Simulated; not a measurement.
## Energy of InSe along a shift of atoms along one path

System: InSe (P-1, 4 atoms in the cell).
Method: DFT LDA, scalar-relativistic, plane waves, PAW, PAW set soft_1, no spin polarisation.

The 5 runs differ only in the geometry, by a shift of atoms along one path in a fixed cell. The shift s is measured from run 3: In2 moves along the Cartesian direction (−0.02, 0.00, −1.00), and In1, Se3 and Se4 with it in fixed proportion. The structure derives from an entry of the Crystallography Open Database.

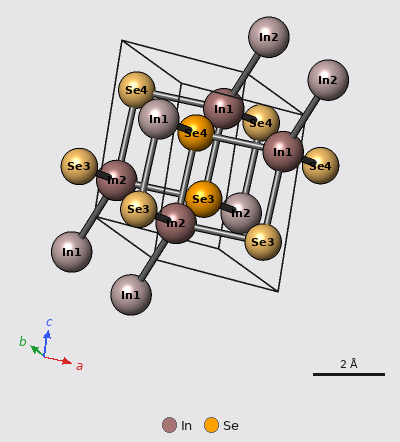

Figure 1. The structure of run 3 (ball-and-stick view of the cell of the calculation, set on other vectors, seen slightly off an axis; neighbours outside the cell are drawn fainter; atoms are numbered from 1 in the order of the input). An atom can appear more than once, as a periodic image.

### Input of run 3
```yaml
crystal:
  lattice:
    - [5.8416070398, -2.0414726787, 0.021037214]
    - [5.8416070398, 2.0414726787, 0.021037214]
    - [-1.5768844412, 0.0, 4.1316098951]
  atoms:
    - { symbol: In, position: [0.8907300407, 0.8789695911, 0.0187235853] }
    - { symbol: In, position: [0.1092699593, 0.1210304089, 0.9812764147] }
    - { symbol: Se, position: [0.6678658465, 0.6372506927, 0.6327853593] }
    - { symbol: Se, position: [0.3321341535, 0.3627493073, 0.3672146407] }
basis:
  ecutwfc: 420
kpoints:
  mp_grid: { grid: [10, 10, 8] }
hamiltonian:
  xc: lda
  pseudopotentials: { kind: paw, paw: { folder: soft_1 } }
scf:
  occupations: { method: gaussian, width: 0.05 }
output:
  forces: true
  stress: true
  eigenvalues: true
```

Command:
```bash
dft run input.yaml --threads 2 --pin off --max-ram 4096MiB --backend cpu --events-out ev --progress --plain --runs-dir out
```

Lattice vectors (Å) and fractional positions of run 3:
```
   5.841607   -2.041473    0.021037
   5.841607    2.041473    0.021037
  -1.576884    0.000000    4.131610
In  0.890730  0.878970  0.018724
In  0.109270  0.121030  0.981276
Se  0.667866  0.637251  0.632785
Se  0.332134  0.362749  0.367215
```

Run 2 differs from it as follows:
```diff
-    - { symbol: In, position: [0.8907300407, 0.8789695911, 0.0187235853] }
-    - { symbol: In, position: [0.1092699593, 0.1210304089, 0.9812764147] }
-    - { symbol: Se, position: [0.6678658465, 0.6372506927, 0.6327853593] }
-    - { symbol: Se, position: [0.3321341535, 0.3627493073, 0.3672146407] }
+    - { symbol: In, position: [0.8870231472, 0.8752626977, -0.0076171464] }
+    - { symbol: In, position: [0.1129768528, 0.1247373023, 1.0076171464] }
+    - { symbol: Se, position: [0.6627871799, 0.6321720262, 0.6373214648] }
+    - { symbol: Se, position: [0.3372128201, 0.3678279738, 0.3626785352] }
```

### Results, with one run withheld

| run | shift s of In2 (Å) | free energy per atom, from the lowest run given (meV) | pressure (GPa) | gap on the mesh (eV) | force along the path (eV/Å) |
| --- | --- | --- | --- | --- | --- |
| 1 | −0.2180 | 11.30 | −0.19 | 0.11 | 0.453 |
| 2 | −0.1090 | ? | ? | ? | ? |
| 3 | 0.0000 | 0.00 | 0.21 | 0.50 | −0.045 |
| 4 | 0.1090 | 5.26 | 0.21 | 0.67 | −0.355 |
| 5 | 0.2180 | 20.16 | 0.13 | 0.61 | −0.755 |

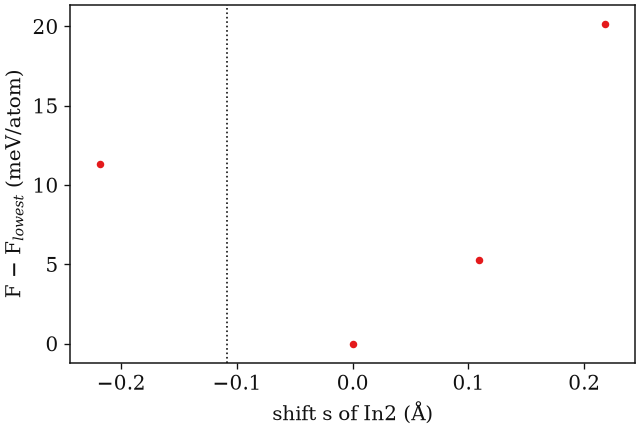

Figure 2. Free energy per atom of the runs given; the dotted line marks run 2.

Estimate the energy of run 2 from the others.

A quadratic polynomial in the coordinate, fitted to the 4 runs given, misses them by at most 0.52 meV per atom. With x = s − 0.0272, it reads F = 0.39926 + 38.104 x + 337.78 x² (meV per atom). At run 2 it gives 1.48 meV per atom, and the run itself gives 2.31. The slope of the fit gives a force −dF/ds of 0.216 eV/Å along the path (summed over the atoms that move), and the printed forces give 0.209 eV/Å. The fit has its minimum at s = −0.0292 Å. The fit misses that run by 0.83 meV per atom. The gap on the mesh lies between 0.11 eV (run 1) and 0.67 eV (run 4); run 2 has 0.29 eV. These are gaps of this functional on this mesh, which can miss the band edges; they aren't the measured gap.

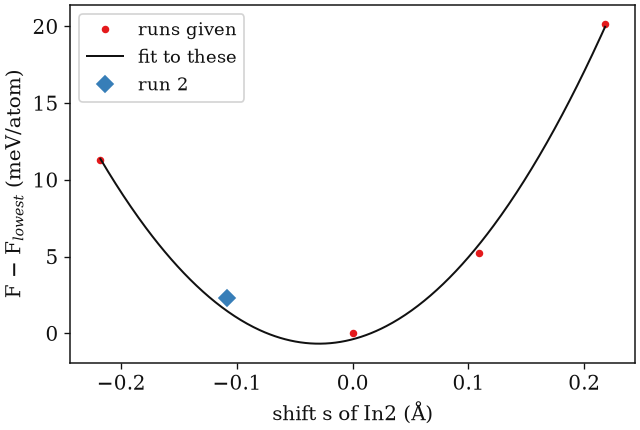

Figure 3. The fit and the withheld run.

### Output, shortened to warnings, some set-up lines, iterations and results (run 2)
```
Warning: [file] the record states the generating functional pbe (its physics header spells it `PBE`), which answers neither for hamiltonian.xc's functional nor for the lda family's — results may be inconsistent (PPs are generated against a specific XC)
Warning: [file] the record states the generating functional pbe (its physics header spells it `PBE`), which answers neither for hamiltonian.xc's functional nor for the lda family's — results may be inconsistent (PPs are generated against a specific XC)
Basis set: ecut = 420 eV, 1931 PW (Γ)
Symmetry: 2 space group operations
k-points: 404 of 800
Initial density: superposition of atomic densities (chi_scale 0.1, normalization cell, long waves kept (reshape's long-wave potential 0.02 eV rms))
[...]
SCF iter   1: F=—  HF=-21683.648131 eV  |F-HF|=—  |Δ(HF+E_count)|=         —  Δρ=3.87e-2  dr2=2.38e0  ethr=3.10e-3  ⟨swp⟩=6.7  Hψ=58289  notcnv=0
SCF iter   2: F=—  HF=-21682.955348 eV  |F-HF|=—  |Δ(HF+E_count)|=   6.93e-1  Δρ=1.72e-2  dr2=3.26e-1  ethr=3.10e-3  ⟨swp⟩=3.7  Hψ=26869  notcnv=0  defer=660
SCF iter   3: F=—  HF=-21682.812637 eV  |F-HF|=—  |Δ(HF+E_count)|=   1.43e-1  Δρ=5.38e-3  dr2=2.63e-2  ethr=5.62e-4  ⟨swp⟩=2.5  Hψ=27023  notcnv=0  defer=660
SCF iter   4: F=—  HF=-21682.802333 eV  |F-HF|=—  |Δ(HF+E_count)|=   1.03e-2  Δρ=1.28e-3  dr2=2.22e-3  ethr=4.53e-5  ⟨swp⟩=2.0  Hψ=26970  notcnv=0  defer=660
SCF iter   5: F=—  HF=-21682.802028 eV  |F-HF|=—  |Δ(HF+E_count)|=   3.06e-4  Δρ=4.04e-4  dr2=1.54e-4  ethr=3.82e-6  ⟨swp⟩=3.0  Hψ=25020  notcnv=0  defer=256
SCF iter   6: F=—  HF=-21682.802040 eV  |F-HF|=—  |Δ(HF+E_count)|=   1.19e-5  Δρ=1.00e-4  dr2=1.19e-5  ethr=2.65e-7  ⟨swp⟩=2.2  Hψ=25266  notcnv=0  defer=256
SCF iter   7: F=—  HF=-21682.802040 eV  |F-HF|=—  |Δ(HF+E_count)|=   1.67e-8  Δρ=1.91e-5  dr2=3.60e-7  ethr=2.05e-8  ⟨swp⟩=2.0  Hψ=21409  notcnv=0  defer=256
SCF iter   8: F=-21682.802040 eV  HF=-21682.802040 eV  |F-HF|=1.58e-8  |Δ(HF+E_count)|=   1.58e-7  Δρ=4.76e-6  dr2=2.91e-8  ethr=1.72e-10  ⟨swp⟩=8.2  Hψ=59126  notcnv=0
SCF 1 converged in 8 iterations: F = -21682.802040 eV  dr2 = 2.91e-8
SCF converged after 8 iterations
Free energy (F): -21682.802040 eV
Harris-Foulkes:  -21682.802040 eV  (|F-HF|=1.58e-8)
Internal energy: -21682.802040 eV  (E = F + TS)
E sigma→0 (E₀):  -21682.802040 eV
Entropy (-TS):   -0.000000 eV (-0.000 meV/atom)
Fermi energy:    9.093796 eV
--- Per-component energies (eV) ---
  E_band       = -818.085217
  E_kinetic    = 662.351081
  E_local      = -7409.789621  (includes V_loc(G=0)·N_el)
  E_nonlocal   = -39.838755
  E_hartree    = 3638.801416
  E_xc         = -454.714385
  E_vxc        = -363.654869  (∫ρ·V_xc dr)
  E_paw        = -12229.537455  (= ΣΔE_a)
  E_vpaw       = -944.750771  (= ΣTr[D̂ρ^β])
  E_aug_tail   = -0.000608  (compensation charges beyond the density's cutoff)
  E_ewald      = -5855.077502
  E_core_change = 5.003789  (= ΣΔE_core)
  E_smearing   = -0.000000  (= −TS)
  E_closure    = 0.000000  (closes the sum)
  Σ components = -21682.802040   (vs F -21682.802040, Δ=0.00e0)
--- Forces (eV/Å), atoms counted from 1 ---
  atom   1  In     0.06483708     0.22258889     0.04957147
  atom   2  In    -0.06483708    -0.22258889    -0.04957147
  atom   3  Se     0.07213088     0.43660353    -0.05712821
  atom   4  Se    -0.07213088    -0.43660353     0.05712821
  max |Σ_I F_I| component: 0.00e0 eV/Å
--- Stress (GPa, compression-positive) ---
        0.608746       0.539430       0.122446
        0.539430      -0.022474      -1.684500
        0.122447      -1.684500      -0.378976
  P = ⅓ Tr σ = 0.0691 GPa (0.691 kbar)
```

Warnings of the run: the PAW datasets were made with another functional.

Run times: 5 timed runs behind this (LDA single point; inputs of 4 atoms) needed 78 to 87 s of wall time each (median 86 s), on 2 threads of Arm Neoverse N1. The hosts were shared, so the times are rough. The program was a development build.
